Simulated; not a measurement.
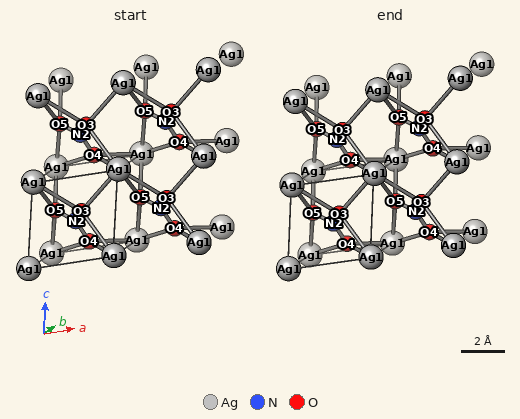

The structure of solid AgNO₃ (built on the measured structure type) before (left) and after (right) a relaxation, at one scale.

A ball-and-stick model of the cell of the calculation, repeated 2 × 1 × 2 with one cell outlined, seen slightly off an axis.

The calculation used an electronic-structure code, DFT, r2SCAN+rVV10, plane waves, PAW. Set-up: plane-wave cutoff 500 eV; k-point mesh 6 × 6 × 6; occupations fermi dirac; smearing width 0.02 eV; no spin polarisation; cell and atoms relaxed; force threshold 0.005 eV/Å.

> What changed between the two?

After 7 accepted moves (9 points after the start) the energy has fallen by 64.1 meV per cell of the calculation. The largest force component goes from 0.49 to 0.00096 eV/Å. Pressure: −4.70 GPa at the start and 0.02 GPa at the end. The line search rejected the trial step at point 3 of the run, counted from 0. The SCF was repeated once at an unchanged geometry on a basis and grid sized afresh for the cell, which shifted the energy by 3.6 meV per cell of the calculation at most. The largest moves relative to the cell, 0.014 Å, are those of O3, O4 and O5. O5 goes along [−2 1 1]. By element the largest moves are O 0.014 Å, Ag 0.005 Å, N 0.002 Å. Cell: a = b = c 4.081 → 3.946 Å (−3.3 %), α 78.3° → 79.7°, β 78.3° → 79.7°, γ 78.3° → 79.7°. Volume −8.4 %. Among the contacts that change: Ag1–O3 2.722 → 2.607 Å, Ag1–O3 (another image) 2.673 → 2.619 Å, N2–O3 1.264 → 1.255 Å. The space group stays R3m (No. 160). The run took roughly 2.5 core-minutes on a shared host.
